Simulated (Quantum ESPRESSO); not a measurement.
# MgPd (Pm-3m) in Quantum ESPRESSO: reference runs

Aim: a first look at MgPd with PBE, on the cell as given and on a disturbed one.

All numbers are computed with Quantum ESPRESSO 7.5; they aren't measurements. Logs are shortened: lines on timing, memory, paths and dates and some standing lists are left out, and cuts for length are marked.

### 1 The crystal as given

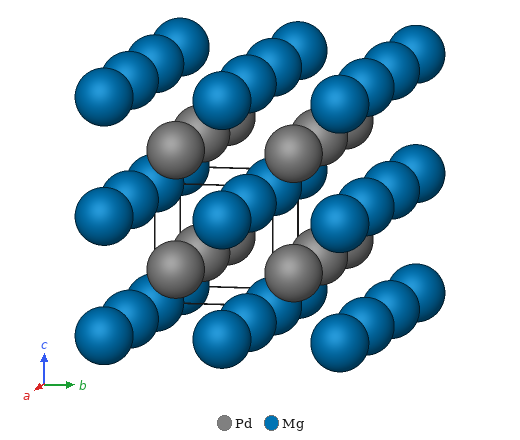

The structure, seen slightly off an axis (palladium grey, magnesium blue).

### 2 Single point, PBE

pw.in reads:

```
&CONTROL
  calculation = 'scf'
  prefix = 'pwscf'
  outdir = './tmp'
  pseudo_dir = './pseudo'
  tprnfor = .true.
  tstress = .true.
  disk_io = 'nowf'
/
&SYSTEM
  ibrav = 0
  nat = 2
  ntyp = 2
  ecutwfc = 60
  ecutrho = 440
  nbnd = 16
  occupations = 'smearing'
  smearing = 'fd'
  degauss = 0.00367493
/
&ELECTRONS
  conv_thr = 4d-10
  electron_maxstep = 120
  mixing_beta = 0.5
/
ATOMIC_SPECIES
Pd   106.4200 Pd_ONCV_PBE-1.0.oncvpsp.upf
Mg    24.3050 Mg.pbe-n-kjpaw_psl.0.3.0.UPF
CELL_PARAMETERS angstrom
   3.1600000000    0.0000000000    0.0000000000
   0.0000000000    3.1600000000    0.0000000000
   0.0000000000    0.0000000000    3.1600000000
ATOMIC_POSITIONS crystal
Pd     0.5000000000    0.5000000000    0.5000000000
Mg     0.0000000000    0.0000000000    0.0000000000
K_POINTS automatic
8 8 8 0 0 0
```

Potentials or basis: SSSP 1.3 efficiency PBE.

The run is started by

```bash
> OMP_NUM_THREADS=1 pw.x -in pw.in > pw.out
```

pw.out:

```text
This program is part of the open-source Quantum ESPRESSO suite
     for quantum simulation of materials; please cite
         "P. Giannozzi et al., J. Phys.:Condens. Matter 21 395502 (2009);
         "P. Giannozzi et al., J. Phys.:Condens. Matter 29 465901 (2017);
         "P. Giannozzi et al., J. Chem. Phys. 152 154105 (2020);
     in publications or presentations arising from this work. More details at

     file Mg.pbe-n-kjpaw_psl.0.3.0.UPF: wavefunction(s)  3S renormalized
     Message from routine setup:
     using ibrav=0 with symmetry is DISCOURAGED, use correct ibrav instead

     G-vector sticks info
     --------------------
     sticks:   dense  smooth     PW     G-vecs:    dense   smooth      PW
     Sum        1245     673    213                33131    13301    2325

     Using Slab Decomposition

     bravais-lattice index     =            0
     lattice parameter (alat)  =       5.9715  a.u.
     unit-cell volume          =     212.9403 (a.u.)^3
     number of atoms/cell      =            2
     number of atomic types    =            2
     number of electrons       =        20.00
     number of Kohn-Sham states=           16
     kinetic-energy cutoff     =      60.0000  Ry
     charge density cutoff     =     440.0000  Ry
     scf convergence threshold =      4.0E-10
     mixing beta               =       0.5000
     number of iterations used =            8  plain     mixing
     Exchange-correlation= SLA  PW   PBX  PBC
                           (   1   4   3   4   0   0   0)

     celldm(1)=   5.971535  celldm(2)=   0.000000  celldm(3)=   0.000000
     celldm(4)=   0.000000  celldm(5)=   0.000000  celldm(6)=   0.000000

     crystal axes: (cart. coord. in units of alat)
               a(1) = (   1.000000   0.000000   0.000000 )
               a(2) = (   0.000000   1.000000   0.000000 )
               a(3) = (   0.000000   0.000000   1.000000 )

     reciprocal axes: (cart. coord. in units 2 pi/alat)
               b(1) = (  1.000000  0.000000  0.000000 )
               b(2) = (  0.000000  1.000000  0.000000 )
               b(3) = (  0.000000  0.000000  1.000000 )

     PseudoPot. # 1 for Pd read from file:
     Pd_ONCV_PBE-1.0.oncvpsp.upf
     Pseudo is Norm-conserving, Zval = 18.0
     Generated using ONCVPSP code by D. R. Hamann
     Using radial grid of 1410 points,  6 beta functions with:
                l(1) =   0
                l(2) =   0
                l(3) =   1
                l(4) =   1
                l(5) =   2
                l(6) =   2

     PseudoPot. # 2 for Mg read from file:
     Mg.pbe-n-kjpaw_psl.0.3.0.UPF
     Pseudo is Projector augmented-wave + core cor, Zval =  2.0
     Generated using "atomic" code by A. Dal Corso  v.5.0.99 svn rev. 10869
     Shape of augmentation charge: PSQ
     Using radial grid of 1129 points,  4 beta functions with:
                l(1) =   0
                l(2) =   0
                l(3) =   1
                l(4) =   1
     Q(r) pseudized with 0 coefficients

     atomic species   valence    mass     pseudopotential
     Pd               18.00   106.42000     Pd( 1.00)
     Mg                2.00    24.30500     Mg( 1.00)

     48 Sym. Ops., with inversion, found

   Cartesian axes

     site n.     atom                  positions (alat units)
         1        Pd     tau(   1) = (   0.5000000   0.5000000   0.5000000  )
         2        Mg     tau(   2) = (   0.0000000   0.0000000   0.0000000  )

     number of k points=    35  Fermi-Dirac smearing, width (Ry)=  0.0037
                       cart. coord. in units 2pi/alat
        k(    1) = (   0.0000000   0.0000000   0.0000000), wk =   0.0039062
        k(    2) = (   0.0000000   0.0000000   0.1250000), wk =   0.0234375
        k(    3) = (   0.0000000   0.0000000   0.2500000), wk =   0.0234375
        k(    4) = (   0.0000000   0.0000000   0.3750000), wk =   0.0234375
        k(    5) = (   0.0000000   0.0000000  -0.5000000), wk =   0.0117188
        k(    6) = (   0.0000000   0.1250000   0.1250000), wk =   0.0468750
[... 27 lines left out ...]
        k(   34) = (   0.3750000  -0.5000000  -0.5000000), wk =   0.0234375
        k(   35) = (  -0.5000000  -0.5000000  -0.5000000), wk =   0.0039062

     Dense  grid:    33131 G-vectors     FFT dimensions: (  40,  40,  40)

     Smooth grid:    13301 G-vectors     FFT dimensions: (  30,  30,  30)

     Initial potential from superposition of free atoms

     starting charge      19.9987, renormalised to      20.0000
     Starting wfcs are   14 randomized atomic wfcs +    2 random wfcs

     Self-consistent Calculation

     iteration #  1     ecut=    60.00 Ry     beta= 0.50
     Davidson diagonalization with overlap
     ethr =  1.00E-02,  avg # of iterations =  3.9

     total energy              =    -286.84578790 Ry
     estimated scf accuracy    <       0.21621516 Ry

     iteration #  2     ecut=    60.00 Ry     beta= 0.50
     Davidson diagonalization with overlap
     ethr =  1.08E-03,  avg # of iterations =  2.2

     total energy              =    -286.89017831 Ry
     estimated scf accuracy    <       0.21811645 Ry

     iteration #  3     ecut=    60.00 Ry     beta= 0.50
     Davidson diagonalization with overlap
     ethr =  1.08E-03,  avg # of iterations =  1.4

     total energy              =    -286.92810851 Ry
     estimated scf accuracy    <       0.00424664 Ry

     iteration #  4     ecut=    60.00 Ry     beta= 0.50
     Davidson diagonalization with overlap
     ethr =  2.12E-05,  avg # of iterations =  4.2

     total energy              =    -286.92967281 Ry
     estimated scf accuracy    <       0.00088611 Ry

     iteration #  5     ecut=    60.00 Ry     beta= 0.50
     Davidson diagonalization with overlap
     ethr =  4.43E-06,  avg # of iterations =  2.4
[... 22 lines left out ...]
     total energy              =    -286.92973631 Ry
     estimated scf accuracy    <       0.00000001 Ry

     iteration #  9     ecut=    60.00 Ry     beta= 0.50
     Davidson diagonalization with overlap
     ethr =  6.78E-11,  avg # of iterations =  1.3

     total energy              =    -286.92973631 Ry
     estimated scf accuracy    <          2.2E-09 Ry

     iteration # 10     ecut=    60.00 Ry     beta= 0.50
     Davidson diagonalization with overlap
     ethr =  1.12E-11,  avg # of iterations =  2.2

     total energy              =    -286.92973631 Ry
     estimated scf accuracy    <          7.9E-10 Ry

     iteration # 11     ecut=    60.00 Ry     beta= 0.50
     Davidson diagonalization with overlap
     ethr =  3.96E-12,  avg # of iterations =  1.5

     End of self-consistent calculation

          k = 0.0000 0.0000 0.0000 (  1743 PWs)   bands (ev):

   -72.1628 -37.8640 -37.8640 -37.8640   4.7080   8.3150   8.3150  10.2883
    10.2883  10.2883  19.4087  19.4087  19.4087  22.1343  22.1343  26.6919

          k = 0.0000 0.0000 0.1250 (  1683 PWs)   bands (ev):

   -72.1624 -37.8709 -37.8635 -37.8635   4.9665   8.3655   8.4211  10.1631
    10.1631  10.3027  17.6012  19.7583  19.7583  21.9563  23.4605  27.6539

          k = 0.0000 0.0000 0.2500 (  1687 PWs)   bands (ev):

   -72.1615 -37.8877 -37.8622 -37.8622   5.6986   8.4914   8.6783   9.8821
     9.8821  10.3375  15.0666  20.6938  20.6938  21.5156  24.6554  28.4637

          k = 0.0000 0.0000 0.3750 (  1690 PWs)   bands (ev):

   -72.1606 -37.9045 -37.8609 -37.8609   6.7227   8.6232   8.8988   9.6259
     9.6259  10.3726  12.9722  21.0640  21.9410  21.9410  25.5690  26.5130

          k = 0.0000 0.0000-0.5000 (  1654 PWs)   bands (ev):

   -72.1602 -37.9114 -37.8604 -37.8604   7.3745   8.6796   8.9082   9.5259
     9.5259  10.3873  12.0560  20.8747  22.7733  22.7733  25.4547  25.4547

          k = 0.0000 0.1250 0.1250 (  1681 PWs)   bands (ev):

   -72.1620 -37.8706 -37.8702 -37.8629   5.2213   8.4384   8.5088  10.0275
    10.1650  10.1914  17.6322  18.1668  20.1119  22.4960  24.3967  28.2368
[... 21 lines left out ...]
          k = 0.0000 0.2500 0.3750 (  1653 PWs)   bands (ev):

   -72.1593 -37.9021 -37.8841 -37.8590   7.4154   8.4542   9.2480   9.6837
     9.9792  10.0380  13.5004  17.5069  20.5681  23.3987  24.6954  26.8560

          k = 0.0000 0.2500-0.5000 (  1658 PWs)   bands (ev):

   -72.1590 -37.9090 -37.8835 -37.8585   7.9859   8.1606   9.2480   9.5851
     9.9951  10.8973  12.0881  18.5066  19.3574  24.5740  24.5972  25.5098

          k = 0.0000 0.3750 0.3750 (  1654 PWs)   bands (ev):

   -72.1584 -37.9006 -37.9003 -37.8577   7.6511   8.4579   9.7163   9.7369
    10.0586  10.4511  13.3664  16.1090  18.9808  24.7093  25.2079  26.9979

          k = 0.0000 0.3750-0.5000 (  1676 PWs)   bands (ev):

   -72.1581 -37.9072 -37.8998 -37.8572   7.6489   8.5334   9.6277   9.7442
    10.2419  11.7084  12.1045  16.1678  18.0758  25.5656  25.5792  26.5758

          k = 0.0000-0.5000-0.5000 (  1652 PWs)   bands (ev):

   -72.1577 -37.9065 -37.9065 -37.8566   7.5303   8.6440   9.6455   9.6455
    10.9956  12.0938  12.0938  15.0101  17.4980  25.5953  26.4988  26.4988

          k = 0.1250 0.1250 0.1250 (  1683 PWs)   bands (ev):

   -72.1617 -37.8702 -37.8697 -37.8697   5.4719   8.5559   8.5559  10.0318
    10.0500  10.0500  17.9299  17.9299  18.7578  24.1864  24.1864  28.9831

          k = 0.1250 0.1250 0.2500 (  1676 PWs)   bands (ev):

   -72.1608 -37.8865 -37.8686 -37.8684   6.1736   8.6768   8.8092   9.7318
     9.8156  10.0838  15.5495  18.6983  19.3708  23.4635  25.9205  27.0526

          k = 0.1250 0.1250 0.3750 (  1678 PWs)   bands (ev):

   -72.1599 -37.9031 -37.8672 -37.8671   7.1434   8.7416   8.8183   9.4281
    10.0410  10.1267  13.3266  19.6879  20.5024  22.3598  24.3996  27.0728

          k = 0.1250 0.1250-0.5000 (  1668 PWs)   bands (ev):

   -72.1595 -37.9100 -37.8667 -37.8666   7.8661   8.3584   8.8948   9.2931
    10.1385  10.5831  12.0950  20.4126  21.4745  21.5683  23.0575  27.0109

          k = 0.1250 0.2500 0.2500 (  1677 PWs)   bands (ev):

   -72.1599 -37.8853 -37.8847 -37.8672   6.8014   8.7511   9.0945   9.5498
     9.8214   9.8606  15.7016  17.0248  19.8574  22.9076  25.9354  26.3621

          k = 0.1250 0.2500 0.3750 (  1660 PWs)   bands (ev):

   -72.1590 -37.9015 -37.8835 -37.8658   7.5667   8.6197   9.2177   9.3799
     9.8717  10.3427  13.7857  17.7285  20.5672  21.5063  24.2491  27.0907

          k = 0.1250 0.2500-0.5000 (  1674 PWs)   bands (ev):

   -72.1586 -37.9083 -37.8829 -37.8653   8.0240   8.4139   9.2136   9.2771
     9.8946  11.4139  12.1772  18.8177  19.5202  22.5409  22.5514  27.0617

          k = 0.1250 0.3750 0.3750 (  1661 PWs)   bands (ev):

   -72.1581 -37.9000 -37.8997 -37.8645   7.7372   8.6782   9.3621   9.4048
    10.2310  10.8362  13.7746  16.2552  19.1693  22.1572  25.0463  25.3623

          k = 0.1250 0.3750-0.5000 (  1674 PWs)   bands (ev):

   -72.1577 -37.9066 -37.8992 -37.8639   7.7241   8.7856   9.2599   9.4119
    10.4175  12.2389  12.3542  16.3692  18.1898  23.1966  23.8400  25.7052

          k = 0.1250-0.5000-0.5000 (  1664 PWs)   bands (ev):

   -72.1574 -37.9059 -37.9059 -37.8634   7.6113   8.9250   9.2887   9.2887
    11.0019  12.6435  12.6435  15.0637  17.5680  24.0306  24.6275  24.6275

          k = 0.2500 0.2500 0.2500 (  1677 PWs)   bands (ev):

   -72.1590 -37.8840 -37.8834 -37.8834   7.3179   9.0316   9.0316   9.5957
     9.5957   9.9045  16.6184  16.6184  18.3340  23.5149  23.5149  24.7429

          k = 0.2500 0.2500 0.3750 (  1666 PWs)   bands (ev):

   -72.1581 -37.9000 -37.8823 -37.8820   7.8329   8.8627   8.9216   9.5270
     9.7910  10.7342  14.4761  17.8927  19.0485  21.3800  22.1818  24.9138

          k = 0.2500 0.2500-0.5000 (  1674 PWs)   bands (ev):

   -72.1577 -37.9067 -37.8816 -37.8814   8.0492   8.7747   8.8158   9.5277
     9.8307  12.3484  12.4220  19.1619  19.8310  20.2499  20.5760  25.4640

          k = 0.2500 0.3750 0.3750 (  1669 PWs)   bands (ev):

   -72.1572 -37.8985 -37.8983 -37.8807   7.9270   8.6960   8.8331   9.6470
    10.3625  11.4834  14.7809  16.5644  19.5298  19.8805  22.6433  23.0349

          k = 0.2500 0.3750-0.5000 (  1664 PWs)   bands (ev):

   -72.1568 -37.9051 -37.8978 -37.8802   7.9086   8.6800   8.7683   9.6640
    10.5724  12.9519  13.3014  16.8816  18.5369  20.9761  21.2248  23.6459

          k = 0.2500-0.5000-0.5000 (  1672 PWs)   bands (ev):

   -72.1565 -37.9045 -37.9045 -37.8796   7.8152   8.7022   8.7022   9.6821
    11.0171  13.7973  13.7973  15.2334  17.7894  21.9641  22.3053  22.3053

          k = 0.3750 0.3750 0.3750 (  1679 PWs)   bands (ev):

   -72.1563 -37.8971 -37.8969 -37.8969   8.0644   8.4464   8.4464  10.4310
    10.4310  12.4648  16.0422  16.0422  18.4299  20.6009  20.6009  21.1783

          k = 0.3750 0.3750-0.5000 (  1662 PWs)   bands (ev):

   -72.1560 -37.9037 -37.8964 -37.8963   8.0631   8.3076   8.4108  10.4537
    10.7397  13.8460  14.4368  16.8710  18.8486  19.5197  19.7988  21.7846

          k = 0.3750-0.5000-0.5000 (  1680 PWs)   bands (ev):

   -72.1556 -37.9030 -37.9030 -37.8958   8.0323   8.2772   8.2772  10.5948
    11.0324  15.0704  15.0704  15.5413  18.1976  20.3128  20.3657  20.3657

          k =-0.5000-0.5000-0.5000 (  1640 PWs)   bands (ev):

   -72.1552 -37.9024 -37.9024 -37.9024   8.1267   8.1267   8.1267  11.0388
    11.0388  15.7906  15.7906  15.7906  18.6444  19.4279  19.4279  19.4279

     the Fermi energy is    12.2818 ev

!    total energy              =    -286.92973631 Ry
     estimated scf accuracy    <          6.3E-12 Ry
     smearing contrib. (-TS)   =      -0.00071931 Ry
     internal energy E=F+TS    =    -286.92901700 Ry

     The total energy is F=E-TS. E is the sum of the following terms:
     one-electron contribution =    -141.80158898 Ry
     hartree contribution      =      78.26748534 Ry
     xc contribution           =     -26.56932261 Ry
     ewald contribution        =    -165.51406581 Ry
     one-center paw contrib.   =     -31.31152495 Ry

     convergence has been achieved in  11 iterations

     Forces acting on atoms (cartesian axes, Ry/au):

     atom    1 type  1   force =     0.00000000    0.00000000    0.00000000
     atom    2 type  2   force =     0.00000000    0.00000000    0.00000000

     Total force =     0.000000     Total SCF correction =     0.000000

     Computing stress (Cartesian axis) and pressure

          total   stress  (Ry/bohr**3)                   (kbar)     P=       24.99
   0.00016989   0.00000000   0.00000000           24.99        0.00        0.00
   0.00000000   0.00016989   0.00000000            0.00       24.99        0.00
   0.00000000   0.00000000   0.00016989            0.00        0.00       24.99

=------------------------------------------------------------------------------=
   JOB DONE.
=------------------------------------------------------------------------------=
```

It took 11 s on 1 thread of Arm Neoverse V2, shared host; peak memory 0.08 GiB.

What came out:

| Property | Result |
| --- | --- |
| Free energy | -3903.8779 eV |
| Pressure | 2.5 GPa |
| Band gap on the k mesh | none (metal or under the smearing width) |

### 3 Single point, PBE (atoms moved at random, drawn with an rms of 0.05 Å)

Changes to pw.in since step 2:

```diff
@@ -33,4 +33,4 @@
 ATOMIC_POSITIONS crystal
-Pd     0.5000000000    0.5000000000    0.5000000000
-Mg     0.0000000000    0.0000000000    0.0000000000
+Pd     0.4965270000    0.5066290000    0.4991160000
+Mg    -0.0129330000    0.0035580000    0.0015440000
 K_POINTS automatic
```

Potentials or basis: SSSP 1.3 efficiency PBE.

The run is started by

```bash
> OMP_NUM_THREADS=1 pw.x -in pw.in > pw.out
```

Wall time 69 s (1 thread of Arm Neoverse V2, shared host); peak memory 0.17 GiB.

It converged, with:

```
Free energy            : -3903.8757 eV
Pressure               : 2.5 GPa
Largest force          : 0.141 eV/Å
Band gap on the k mesh : none (metal or under the smearing width)
```

Forces on the atoms (eV/Å):
```
Pd  -0.130 -0.042  0.034
Mg   0.130  0.042 -0.034
```

Levels at points of the mesh, in eV from the Fermi level:
| k point | band 6 | band 7 | band 8 | band 9 | band 10 | band 11 | band 12 | band 13 | band 14 | band 15 |
| --- | --- | --- | --- | --- | --- | --- | --- | --- | --- | --- |
| (0.00, 0.00, 0.00) | -3.97 | -3.97 | -1.99 | -1.99 | -1.99 | 7.13 | 7.13 | 7.13 | 9.85 | 9.86 |
| (0.00, 0.00, -0.50) | -3.60 | -3.37 | -2.76 | -2.76 | -1.90 | -0.23 | 8.59 | 10.49 | 10.49 | 13.15 |
| (0.00, -0.50, -0.50) | -3.64 | -2.64 | -2.64 | -1.29 | -0.19 | -0.19 | 2.73 | 5.21 | 13.32 | 14.21 |
| (-0.50, -0.50, -0.50) | -4.16 | -4.16 | -1.24 | -1.24 | 3.51 | 3.51 | 3.51 | 6.35 | 7.15 | 7.15 |
| (-0.50, 0.00, 0.00) | -3.60 | -3.37 | -2.76 | -2.76 | -1.90 | -0.23 | 8.59 | 10.49 | 10.49 | 13.17 |
| (0.00, -0.50, 0.00) | -3.60 | -3.37 | -2.76 | -2.76 | -1.90 | -0.23 | 8.59 | 10.49 | 10.49 | 13.15 |
| (-0.50, 0.00, 0.50) | -3.64 | -2.64 | -2.64 | -1.29 | -0.19 | -0.19 | 2.73 | 5.21 | 13.31 | 14.22 |
| (-0.50, 0.50, 0.00) | -3.64 | -2.64 | -2.64 | -1.29 | -0.19 | -0.19 | 2.73 | 5.21 | 13.31 | 14.22 |
